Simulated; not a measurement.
LiPd

Input file:

```
crystal:
  lattice:
    - [2.7487269572, 0.0, 0.0]
    - [-1.3743634786, 2.380467373, 0.0]
    - [0.0, 0.0, 4.102877017]
  atoms:
    - { symbol: Pd, position: [0.3333333333, 0.6666666667, 0.5] }
    - { symbol: Li, position: [0.0, 0.0, 0.0] }
hamiltonian:
  xc: pbe
  pseudopotentials: { kind: paw }
kpoints:
  mp_grid: { grid: [11, 11, 7] }
scf:
  occupations: { method: fermi_dirac, width: 0.05 }
output:
  forces: true
  stress: true
  eigenvalues: true
  write_density: true
  write_potential: true
  elf: true
  volumetric_format: npy
```

Command:

```sh
dft run input.yaml --threads 2 --pin off --max-ram 5120MiB --backend cpu --events-out ev --progress --plain --runs-dir out
```

Below, planes, directions and counts refer to the conventional cell (a = 2.75 Å, b = 2.75 Å, c = 4.10 Å, α = 90.00°, β = 90.00°, γ = 120.00°).

Space group P-6m2; computed pressure about 5 GPa in this cell.

Computed with Kohn-Sham DFT of a periodic cell, PBE, built-in PAW.

Q: What can the converged valence pseudo-density and electron localisation function tell about the bonding?

A: Li–Pd (2.59 Å): the density is about 0.24 e/Å³ at the midpoint; the ELF is about 0.25 at the midpoint; no shared electron pair shows on this line.

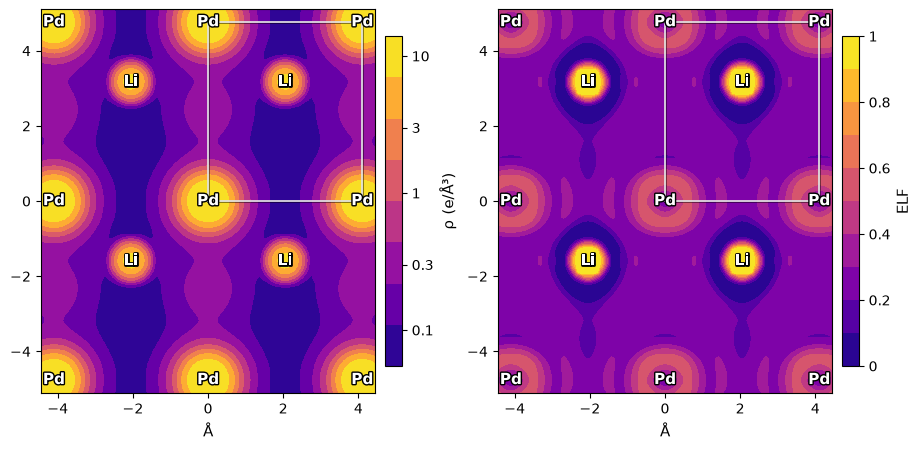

Computed valence pseudo-density and electron localisation function on the (110) plane of the conventional cell, in this order. 

The density is the valence pseudo-density of a PAW calculation; it isn't the true density close to the nuclei.

The PBE single point behind this (2 atoms in its input) took 1.7 s of wall time on 2 threads of Arm Neoverse V1, with a peak memory of 0.3 GiB. The host was shared with other jobs. The program was a development build.
